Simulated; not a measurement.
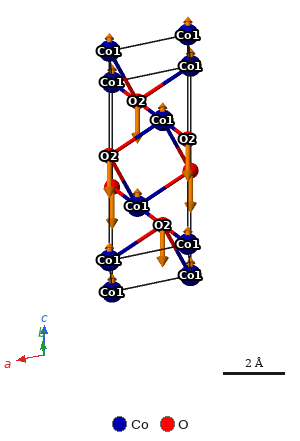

The lowest optical mode of crystalline CoO, space group R-3m (No. 166), at the zone centre. The orange arrows give the relative displacements of the atoms. A ball-and-stick model of the conventional cell (3 times the calculation's cell), seen from a free direction. Lengths and directions refer to the drawn axes.

Theory: DFT PBE+U, scalar-relativistic, plane waves, PAW.

The input:
```yaml
crystal:
  lattice:
    - [1.5369143856, 0.8873379343, 2.4734269497]
    - [-1.5369143856, 0.8873379343, 2.4734269497]
    - [0.0, -1.7746758685, 2.4734269497]
  atoms:
    - { symbol: Co, position: [0.0, 0.0, 0.0], spin: 2.88 }
    - { symbol: O, position: [0.5, 0.5, 0.5], spin: 0.24 }
basis:
  ecutwfc: 420
kpoints:
  mp_grid: { grid: [12, 12, 12] }
hamiltonian:
  xc: pbe
  hubbard: { sites: [{ species: Co, l: d, u_eff: 3.32 }] }
scf:
  occupations: { method: gaussian, width: 0.02 }
output:
  eigenvalues: true
  populations: true
magnetization:
  spin_polarized: true
phonons:
  method: dfpt
  dielectric: true
  rigid_motions: translations
  eigenvectors: true
```

Command:
```bash
dft run input.yaml --threads 1 --pin off --max-ram 3072MiB --backend cpu --events-out ev --progress --plain --runs-dir out
```

Frequencies are those without the non-analytic (LO–TO) term.

> Is this crystal at a minimum with respect to the drawn distortion?

Yes: this softest mode has a real frequency, and so have all others here. That speaks for this wave vector alone: the rest of the zone isn't judged here. This is the A₂u mode at 217 cm⁻¹, the lowest optical level, infrared-active by symmetry. The O sublattice moves against the Co sublattice, along c; the kinetic energy is shared as O 79 %, Co 21 %. Its infrared intensity is 12 (D/Å)²/amu.

Time and hardware: a run of the PBE+U phonon calculation behind this took 7.6 min of wall time on one thread of Intel Xeon Platinum 8488C (Sapphire Rapids), with a peak memory of 1.7 GiB. The host was shared with other jobs. The program was a development build.
